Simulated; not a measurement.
# CaF2: a jump into a vacancy on the Ca sites

The task, for CaF2: estimate the barrier for vacancy migration on the Ca sites.

Method: DFT PBE, scalar-relativistic, plane waves, PAW.

2 further runs of the same task are left out: 2 set aside as unsound or not needed.

## Step 1: The structure to begin with

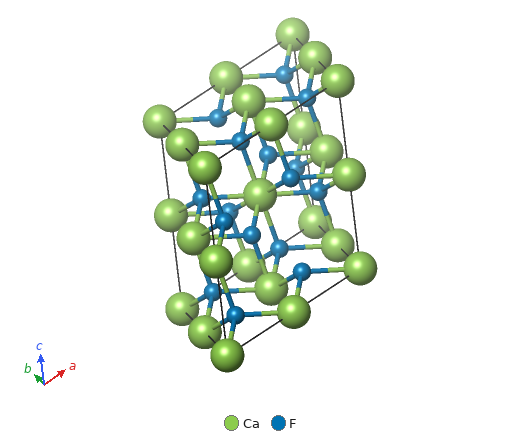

The starting structure, seen slightly off an axis (calcium green, fluorine blue). Atoms on the faces are drawn again on the opposite ones.

The input asks for a charge of -2 e on the cell.

Coordinates:

```xyz
23
Lattice="0.0000 5.5104 -5.5104 -5.5104 0.0000 -5.5104 -5.5104 5.5104 0.0000" Properties=species:S:1:pos:R:3 pbc="T T T"
Ca   -8.2657    2.7552   -5.5104
Ca   -5.5104    5.5104   -5.5104
Ca   -5.5104    2.7552   -2.7552
Ca    0.0000    2.7552   -2.7552
Ca   -5.5104    0.0000   -5.5104
Ca   -2.7552    2.7552   -5.5104
Ca   -2.7552    0.0000   -2.7552
F    -1.3776    4.1328   -4.1328
F    -1.3776    1.3776   -1.3776
F    -4.1328    4.1328   -6.8880
F    -4.1328    1.3776   -4.1328
F    -4.1328    6.8880   -4.1328
F    -4.1328    4.1328   -1.3776
F    -6.8880    6.8880   -6.8880
F    -6.8880    4.1328   -4.1328
F    -4.1328    6.8880   -6.8880
F    -4.1328    4.1328   -4.1328
F    -6.8880    6.8880   -9.6433
F    -6.8880    4.1328   -6.8880
F    -6.8880    9.6433   -6.8880
F    -6.8880    6.8880   -4.1328
F    -9.6433    9.6433   -9.6433
F    -9.6433    6.8880   -6.8880
```

It is built from the cell relaxed beforehand with the same method (13.94 Å³/atom).

## Step 2: Setting up the jump

The supercell lacks one Ca atom, at fractional position (0.500, 0.000, 0.500), and holds 23 atoms and a charge of -2 e on a uniform background. Atom 1 (Ca), 3.90 Å away, is to jump into the empty site. The cell is fixed.

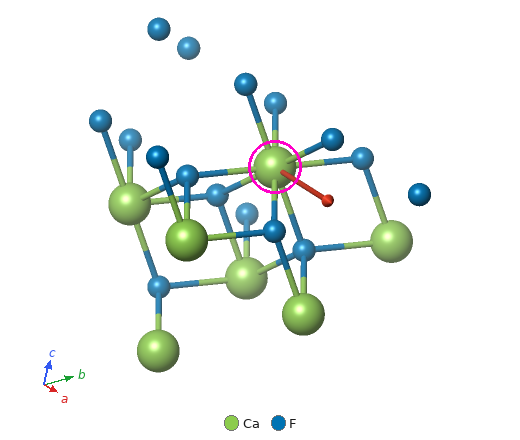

The start: atom 1 is ringed, and the arrow points to the vacancy. Each atom of the cell is drawn once, at one copy chosen for all pictures, so bonds across the cell's faces may be missing.

## Step 3: Relaxing around the vacancy

Input file input.yaml:

```yaml
crystal:
  lattice:
    - [0.0, 5.5104366697, -5.5104366697]
    - [-5.5104366697, 0.0, -5.5104366697]
    - [-5.5104366697, 5.5104366697, 0.0]
  atoms:
    - { symbol: Ca, position: [0.0, 1.0, 0.5] }
    - { symbol: Ca, position: [0.5, 0.5, 0.5] }
    - { symbol: Ca, position: [0.0, 0.5, 0.5] }
    - { symbol: Ca, position: [0.5, 0.0, 0.0] }
    - { symbol: Ca, position: [0.0, 1.0, 0.0] }
    - { symbol: Ca, position: [0.5, 0.5, 0.0] }
    - { symbol: Ca, position: [0.0, 0.5, 0.0] }
    - { symbol: F, position: [0.625, 0.125, 0.125] }
    - { symbol: F, position: [0.125, 0.125, 0.125] }
    - { symbol: F, position: [0.625, 0.625, 0.125] }
    - { symbol: F, position: [0.125, 0.625, 0.125] }
    - { symbol: F, position: [0.625, 0.125, 0.625] }
    - { symbol: F, position: [0.125, 0.125, 0.625] }
    - { symbol: F, position: [0.625, 0.625, 0.625] }
    - { symbol: F, position: [0.125, 0.625, 0.625] }
    - { symbol: F, position: [0.875, 0.375, 0.375] }
    - { symbol: F, position: [0.375, 0.375, 0.375] }
    - { symbol: F, position: [0.875, 0.875, 0.375] }
    - { symbol: F, position: [0.375, 0.875, 0.375] }
    - { symbol: F, position: [0.875, 0.375, 0.875] }
    - { symbol: F, position: [0.375, 0.375, 0.875] }
    - { symbol: F, position: [0.875, 0.875, 0.875] }
    - { symbol: F, position: [0.375, 0.875, 0.875] }
total_charge: -2
basis:
  ecutwfc: 420
kpoints:
  mp_grid: { grid: [4, 4, 4] }
hamiltonian:
  xc: pbe
scf:
  occupations: { method: gaussian, width: 0.05 }
output:
  forces: true
  stress: true
  eigenvalues: true
  write_density: true
  write_potential: true
  elf: true
  volumetric_format: npy
relax:
  adjacent_minimum: "off"
  f_tol: 0.02
  max_steps: 50
```

Command:

```console
$ dft run input.yaml --threads 4 --pin off --max-ram 9216MiB --backend cpu --events-out ev --progress --plain --runs-dir out
```

Log:

```text
Warning: output.stress: scf.convergence.dr2_threshold = 1e-7 eV (the SCF's general default) is looser than the 2.3e-9 eV advised for a printed stress (1e-10 eV for each atom of the cell: 23). What an SCF threshold leaves in a stress goes as its square root, and in the free energy as the threshold itself, and one threshold admits the most on a small cell: of the crystals measured, under no hybrid functional and no lock of the moments, on runs that ended without the residual-converged pass, on stresses that held no estimate of that error, the worst erred by over 100 MPa in a component at 1e-7 eV an atom and by under 5 at 1e-10. Every solve of this run answers to scf.convergence.dr2_threshold, and the tensor of one is reported: a single SCF on the reported geometry and on this run's grids (its basis.xc_grid and basis.ecutrho_ratio typed), with scf.convergence.dr2_threshold at 2.3e-9 eV or tighter, prints it and tightens no other solve. Else set scf.convergence.dr2_threshold to 2.3e-9 eV or tighter. The threshold is an SCF's pass mark: one that does not reach it within its budget of iterations ends unconverged, or closes short of it on a stop that the run arms, and scf.convergence.dr2_threshold's page says what that costs each kind of run
Warning: RAYON_NUM_THREADS=4 ignored (pool sized by the plan → 4); use --threads N
Engine: dft, aarch64-unknown-linux-gnu
Pseudopotentials: kind: paw
Pseudopotential: Ca, paw, valence charge 10, recommended cutoff 420 eV (normal), Ca.paw
Pseudopotential: F, paw, valence charge 7, recommended cutoff 420 eV (normal), F.paw
Functional definition: PBE
  parameter kappa = 0.804
  parameter beta = 0.06672455060314922
  exchange = pbe_x(kappa = kappa, mu = beta*pi^2/3)
  correlation = pbe_c(beta = beta)
Crystal: 23 atoms, lattice volume = 334.648 Å³
Basis set: ecut = 420 eV, 6567 PW (Γ), exchange–correlation on 108×108×108 points (8 copies of the dense FFT grid, shifted against one another)
Bands: 115, of which v1, the nominal top of the filled ones, is band 92 counted from 1 (91 counted from 0)
Symmetry: 48 space group operations
Space group: Fm-3m (ITA 225), of the structure as read, at distance tolerance 6.9e-5 Å
k-points: 8 of 64
Non-local potential: Ca, projectors of the file, l = 0: 3, l = 1: 2, l = 2: 2
Non-local potential: F, projectors of the file, l = 0: 2, l = 1: 2, l = 2: 1
PAW form: soft (Blöchl's): semilocal exchange-correlation on the pseudo side does not see the compensation charge
PAW one-centre angular grid: Ca, 110 points (default); XC on 64 Gauss nodes
PAW one-centre angular grid: F, 110 points (default); XC on 64 Gauss nodes
Initial density: superposition of atomic densities (neutral atoms scaled as one to the charged cell's electrons: chi_scale 0, normalization atom), corrected by the library's trained network
Initial wavefunctions: pseudopotential atomic-orbital guess
Functional: x = pbe(κ = 0.804, μ = 0.2195149727645171), c = pbe(β = 0.06672455060314922)
SCF iter   1: F=—  HF=-25683.739168 eV  |F-HF|=—  |Δ(HF+E_count)|=         —  Δρ=2.77e-2  dr2=2.27e0  ethr=1.77e-3  ⟨swp⟩=8.8  Hψ=4472  notcnv=0  defer=5
preconditioner: auto → Resta (q_TF=auto, 2.469 Å⁻¹)  ε∞=3.3  [insulator: Δε(μ)=6.601 eV  Ē_g=17.556 eV  σ=0.050 eV  W_gap=1.00  n_scr=64 (ndim 8)  ℏωp=26.5 eV  f_vac=0.146  D(μ)=0.00/eV (n_scr^D=0)  ε∞_Penn≈3.3]
SCF iter   2: F=—  HF=-25683.010383 eV  |F-HF|=—  |Δ(HF+E_count)|=   7.29e-1  Δρ=9.79e-3  dr2=4.00e-1  ethr=1.24e-3  ⟨swp⟩=2.8  Hψ=1690  notcnv=0  defer=136
SCF iter   3: F=—  HF=-25682.869196 eV  |F-HF|=—  |Δ(HF+E_count)|=   1.41e-1  Δρ=3.90e-3  dr2=1.16e-1  ethr=2.17e-4  ⟨swp⟩=3.0  Hψ=1255  notcnv=0  defer=136
SCF iter   4: F=—  HF=-25682.820541 eV  |F-HF|=—  |Δ(HF+E_count)|=   4.87e-2  Δρ=1.49e-3  dr2=8.54e-3  ethr=6.31e-5  ⟨swp⟩=3.0  Hψ=1590  notcnv=0  defer=136
SCF iter   5: F=—  HF=-25682.816941 eV  |F-HF|=—  |Δ(HF+E_count)|=   3.60e-3  Δρ=1.01e-3  dr2=1.97e-3  ethr=4.64e-6  ⟨swp⟩=2.0  Hψ=1680  notcnv=0  defer=136
SCF iter   6: F=—  HF=-25682.816588 eV  |F-HF|=—  |Δ(HF+E_count)|=   3.53e-4  Δρ=2.46e-4  dr2=1.96e-4  ethr=1.07e-6  ⟨swp⟩=2.0  Hψ=1397  notcnv=0  defer=136
SCF iter   7: F=—  HF=-25682.816680 eV  |F-HF|=—  |Δ(HF+E_count)|=   9.22e-5  Δρ=5.23e-5  dr2=1.23e-5  ethr=1.06e-7  ⟨swp⟩=2.0  Hψ=1347  notcnv=0  defer=136
SCF iter   8: F=-25682.816695 eV  HF=-25682.816694 eV  |F-HF|=6.03e-7  |Δ(HF+E_count)|=   1.43e-5  Δρ=7.61e-6  dr2=3.43e-7  ethr=5.43e-9  ⟨swp⟩=19.8  Hψ=8746  notcnv=0
SCF 1 converged in 8 iterations: F = -25682.816695 eV  dr2 = 3.43e-7
relax step   1: F+E_penalty+E_count = -25682.81669466 eV  Δ(F+E_penalty+E_count) = +0.000e0 eV  max|allowed force component| = 6.581e-1 eV/Å  Δτ_max = 0.0000 Å  (8 SCF iters, dr2 threshold 1.00e-5 eV, accepted)
[... 12 lines left out ...]
relax step   2: F+E_penalty+E_count = -25683.90470527 eV  Δ(F+E_penalty+E_count) = -1.088e0 eV  max|allowed force component| = 1.615e-1 eV/Å  Δτ_max = 0.1949 Å  (7 SCF iters, dr2 threshold 2.71e-5 eV, accepted)
[... 8 lines left out ...]
relax step   3: F+E_penalty+E_count = -25683.96471060 eV  Δ(F+E_penalty+E_count) = -6.001e-2 eV  max|allowed force component| = 1.130e-2 eV/Å  Δτ_max = 0.0363 Å  (6 SCF iters, dr2 threshold 1.63e-6 eV, accepted)
[... 6 lines left out ...]
relax step   4: F+E_penalty+E_count = -25683.96471069 eV  Δ(F+E_penalty+E_count) = -8.635e-8 eV  max|allowed force component| = 1.128e-2 eV/Å  Δτ_max = 0.0000 Å  (3 SCF iters, accepted)
SCF converged after 3 iterations
Free energy (F): -25683.964711 eV
Harris-Foulkes:  -25683.964711 eV  (|F-HF|=1.97e-8)
Internal energy: -25683.964711 eV  (E = F + TS)
E sigma→0 (E₀):  -25683.964711 eV
Fermi energy:    5.808658 eV
--- Per-component energies (eV) ---
  E_band       = -1570.395015
  E_kinetic    = 5292.099843
  E_local      = -15262.119070  (includes V_loc(G=0)·N_el)
  E_nonlocal   = 1621.883279
  E_hartree    = 5582.555148
  E_xc         = -2267.812828
  E_vxc        = -2874.116072  (∫ρ·V_xc dr)
  E_paw        = -9220.909178  (= ΣΔE_a)
  E_vpaw       = -1513.279509  (= ΣTr[D̂ρ^β])
  E_aug_tail   = 0.032921  (compensation charges beyond the density's cutoff)
  E_ewald      = -11429.694825
  E_smearing   = -0.000000  (= −TS)
  E_closure    = 0.000000  (closes the sum)
  E_deformation_potential = -26.765866  (in the stress; not in F)
  Σ components = -25683.964711   (vs F -25683.964711, Δ=0.00e0)
--- Forces (eV/Å), atoms counted from 1 ---
  atom   1  Ca    -0.00000000     0.00000000     0.00000000
  atom   2  Ca    -0.00000000    -0.00000000    -0.00000000
  atom   3  Ca    -0.00000000    -0.00000000    -0.00000000
  atom   4  Ca    -0.00000000    -0.00000000    -0.00000000
  atom   5  Ca    -0.00000000    -0.00000000     0.00000000
  atom   6  Ca    -0.00000000    -0.00000000    -0.00000000
  atom   7  Ca    -0.00000000    -0.00000000     0.00000000
  atom   8  F      0.01128486    -0.01128486    -0.01128486
  atom   9  F     -0.00155892    -0.00155892    -0.00155892
  atom  10  F      0.00155892     0.00155892    -0.00155892
  atom  11  F      0.00155892    -0.00155892     0.00155892
  atom  12  F     -0.01128486     0.01128486    -0.01128486
  atom  13  F     -0.01128486    -0.01128486     0.01128486
  atom  14  F      0.01128486     0.01128486     0.01128486
  atom  15  F     -0.00155892     0.00155892     0.00155892
  atom  16  F      0.00155892    -0.00155892    -0.00155892
  atom  17  F     -0.01128486    -0.01128486    -0.01128486
  atom  18  F      0.01128486     0.01128486    -0.01128486
  atom  19  F      0.01128486    -0.01128486     0.01128486
  atom  20  F     -0.00155892     0.00155892    -0.00155892
  atom  21  F     -0.00155892    -0.00155892     0.00155892
  atom  22  F      0.00155892     0.00155892     0.00155892
  atom  23  F     -0.01128486     0.01128486     0.01128486
  max |Σ_I F_I| component: 1.21e-17 eV/Å
--- Stress (GPa, compression-positive) ---
       -2.283064      -0.000000      -0.000000
        0.000000      -2.283064       0.000000
       -0.000000       0.000000      -2.283064
  P = ⅓ Tr σ = -2.2831 GPa (-22.831 kbar)
--- Band table (eV; the first three rows and the last of 8) ---
  k-point 0: bands = ["-34.2076", "-34.1862", "-34.1862", "-34.1862", "-34.1761", "-34.1761", "-34.0187", "-18.2781", "-18.2781", "-18.2781", "-18.0360", "-17.9470", "-17.6503", "-17.6503", "-17.6503", "-17.6141", "-17.6141", "-17.6141", "-17.1035", "-17.0568", "-17.0568", "-17.0568", "-17.0065", "-15.2552", "-15.2552", "-15.2552", "-15.1822", "-15.1822", "-15.1822", "-15.1767", "-15.1767", "-15.1767", "-15.1626", "-15.1626", "-15.1336", "-15.1336", "-15.1336", "-14.5934", "-14.5934", "-14.5934", "-14.4359", "-14.4022", "-14.4022", "-14.4022", "-0.6330", "-0.6330", "-0.4954", "-0.1087", "-0.1087", "-0.1087", "0.3479", "0.3479", "0.3479", "0.3953", "0.3953", "0.3953", "0.4813", "0.4813", "0.4813", "0.7564", "0.7564", "0.7564", "0.8777", "0.9328", "0.9328", "0.9328", "0.9535", "0.9535", "1.1470", "1.1470", "1.1470", "1.1522", "1.1522", "1.2692", "1.5775", "1.5775", "1.5775", "1.6029", "1.6029", "1.6029", "1.7223", "1.7223", "1.7223", "2.0040", "2.0040", "2.0040", "2.0695", "2.0695", "2.0695", "2.1321", "2.1321", "2.3183", "9.2990", "10.1598", "10.1598", "10.6191", "11.1729", "11.1729", "11.1904", "11.1904", "11.1904", "11.2966", "11.2966", "11.2966", "11.4094", "11.4094", "11.4094", "11.5743", "11.6469", "11.6469", "11.8617", "12.0286", "12.0286", "12.0286", "12.5034"]
[... 3 lines left out ...]
--- Relaxed structure (4 steps of the walk, 4 accepted, 0 SCFs on fresh bases) ---
  F+E_penalty+E_count = -25683.96471069 eV   max|allowed force component| = 1.128e-2 eV/Å
  atoms:
    - { symbol: Ca, position: [0.0, 1.0, 0.5] }
    - { symbol: Ca, position: [0.5, 0.5, 0.5] }
    - { symbol: Ca, position: [0.0, 0.5, 0.5] }
    - { symbol: Ca, position: [0.5, 0.0, 0.0] }
    - { symbol: Ca, position: [0.0, 1.0, 0.0] }
    - { symbol: Ca, position: [0.5, 0.5, 0.0] }
    - { symbol: Ca, position: [0.0, 0.5, 0.0] }
    - { symbol: F, position: [0.6371141162649747, 0.13711411626497477, 0.08865765120507568] }
    - { symbol: F, position: [0.12104013251303752, 0.13687960246088743, 0.12104013251303752] }
    - { symbol: F, position: [0.6368796024608874, 0.6210401325130375, 0.12104013251303758] }
    - { symbol: F, position: [0.12104013251303752, 0.6210401325130375, 0.12104013251303752] }
    - { symbol: F, position: [0.6371141162649747, 0.13711411626497483, 0.6371141162649747] }
    - { symbol: F, position: [0.08865765120507565, 0.13711411626497474, 0.6371141162649748] }
    - { symbol: F, position: [0.6371141162649747, 0.5886576512050758, 0.6371141162649747] }
    - { symbol: F, position: [0.12104013251303758, 0.6210401325130375, 0.6368796024608874] }
    - { symbol: F, position: [0.8789598674869625, 0.3789598674869625, 0.3631203975391126] }
    - { symbol: F, position: [0.3628858837350252, 0.4113423487949243, 0.3628858837350252] }
    - { symbol: F, position: [0.9113423487949244, 0.8628858837350253, 0.36288588373502517] }
    - { symbol: F, position: [0.3628858837350252, 0.8628858837350253, 0.3628858837350253] }
    - { symbol: F, position: [0.8789598674869626, 0.3789598674869624, 0.8789598674869625] }
    - { symbol: F, position: [0.36312039753911257, 0.3789598674869625, 0.8789598674869625] }
    - { symbol: F, position: [0.8789598674869626, 0.8631203975391123, 0.8789598674869625] }
    - { symbol: F, position: [0.3628858837350253, 0.8628858837350253, 0.9113423487949244] }
```

Wall time 33 s (4 threads of Arm Neoverse V1, shared host); peak memory 1.1 GiB.

The steps of the relaxation:

| step | energy from step 1 (eV/cell) | largest force component (eV/Å) |
| --- | --- | --- |
| 1 | 0.0000 | 0.6581 |
| 2 | -1.0880 | 0.1615 |
| 3 | -1.1480 | 0.0113 |
| 4 | -1.1480 | 0.0113 |

Step 1 is the start.

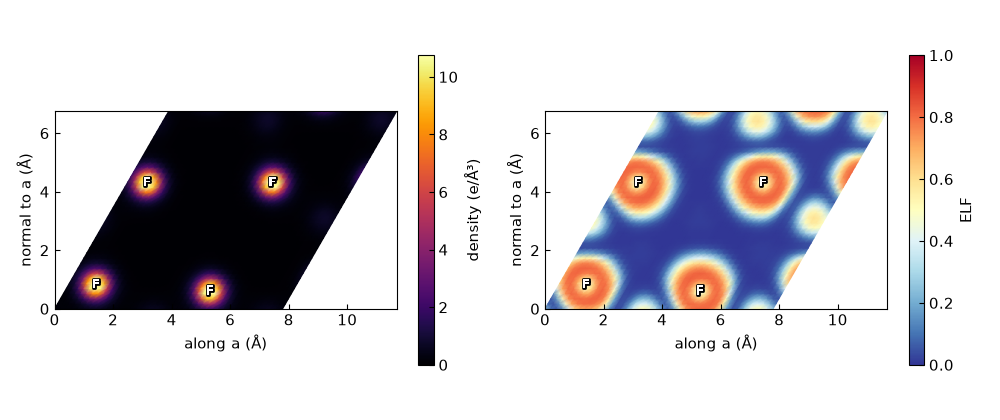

Density (left) and ELF (right) in a lattice plane of the grid's cell (edges 7.79 and 7.79 Å, at 0.137 of the third edge), which holds F. Only atoms in the plane are labelled; the density scale stops at 10.75 e/Å³. Both are smooth fields of the valence electrons: close to the nuclei they are not physical.

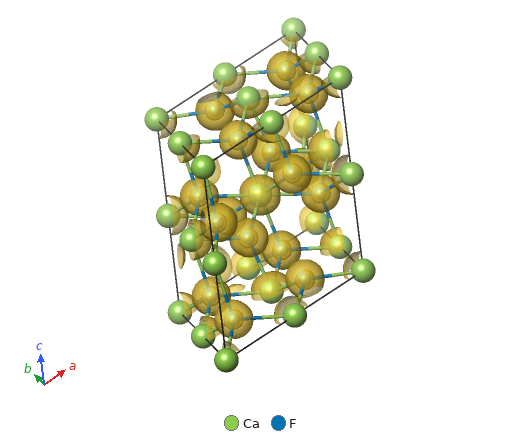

Surface of ELF = 0.76, drawn in one cell.

Maxima of ELF outside the ion cores: 0.82 in the shell around F, 0.6 Å from F.

(Part 1 of 4 ends here.)
